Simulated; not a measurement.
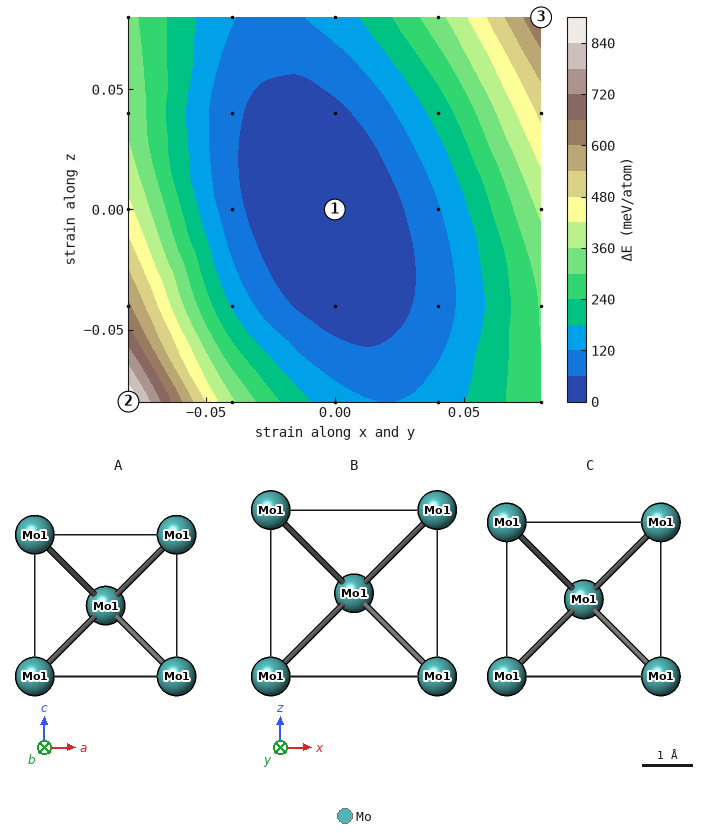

A scan of crystalline Mo (Im-3m): the cell is strained equally along x and y and separately along z, with the atoms kept at their fractional coordinates. x, y and z are the Cartesian axes of the input. The map is interpolated between the computed points (dots). The frames are shuffled; each belongs to one numbered point. The picture is a ball-and-stick view of the conventional cell (2 times the calculation's cell), seen along the b axis. Lengths and directions refer to the drawn axes.

The calculation used an electronic-structure code, DFT PBEsol, scalar-relativistic, plane waves, PAW. Settings: plane-wave cutoff 420 eV; k-point mesh 22 × 22 × 22; occupations gaussian; smearing width 0.15 eV; no spin polarisation. Energies (free energies at the smearing named) are counted from the cell as listed in its source, which wasn't relaxed.

**Which frame belongs to which numbered point?**

Point 1 is frame C, at (0.000, 0.000) and 0 meV/atom; 2 is frame A, at (−0.080, −0.080) and 895 meV/atom; 3 is frame B, at (0.080, 0.080) and 655 meV/atom. In pairs of (strain along x and y; strain along z): the lowest computed point lies at (0.000, 0.000) (0 meV/atom), the highest at (−0.080, −0.080) (895 meV/atom). The valley is tilted: raising the in-plane strain is made harder by raising the strain along z (cross term 0.43 of the geometric mean of the two curvatures). Over the ranges scanned the energy rises more along the first axis, the in-plane strain. The pressure runs from −40.2 GPa at (0.080, 0.080) to 108.0 GPa at (−0.080, −0.080).

Timing: 25 of the runs behind this (PBEsol single point) took 2.4 to 12 s of wall time each (median 8.2 s), on one thread of Arm Neoverse V1 or Intel Xeon at 2.7 GHz. Launch command: `dft run input.yaml --threads 1 --pin off --max-ram 2560MiB --backend cpu --events-out ev --progress --plain --runs-dir out`. The hosts were shared, so the times are rough. The program was a development build.
